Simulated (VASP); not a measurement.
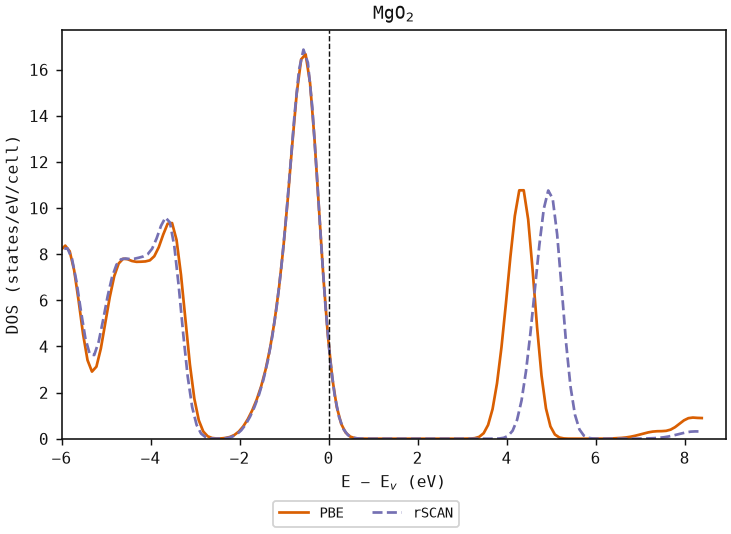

Total densities of states of MgO2, space group Pa-3, 12 atoms in the cell (cubic a = 4.829 Å), by two methods on the same cell. The DOS curves are built from the levels of the k mesh with Gaussians 0.55 eV wide, which also blur the band edges; ripples of that width can come from the mesh. Each is counted from its own valence-band top.

> What changes from one method to the other?

PBE gives a gap of 3.94 eV and rSCAN gives a gap of 4.54 eV.

Settings. PBE: VASP PAW PBE potentials, release 64 (Mg, O), no spin polarisation, no spin-orbit coupling, 6×6×6 k mesh, 500 eV cutoff, Fermi-Dirac smearing of 0.05 eV (VASP 6.6.1). rSCAN: VASP PAW PBE potentials, release 64 (Mg, O), no spin polarisation, no spin-orbit coupling, 6×6×6 k mesh, 520 eV cutoff, Fermi-Dirac smearing of 0.05 eV (VASP 6.6.1).

Gaps are the smallest over all k points computed. LDA, GGA and most meta-GGA functionals understate gaps. The cell is a database's computed one. rSCAN: the PAW data sets were made with another functional.

Wall time of the runs with 12 atoms in the input: PBE band structure, 4.3 min on one MPI rank of Intel Xeon Platinum 8259CL (Skylake/Cascade Lake); rSCAN band structure, 8.7 min on one MPI rank of Intel Xeon Platinum 8488C (Sapphire Rapids). This isn't a like-for-like benchmark. The hosts were shared with other jobs.
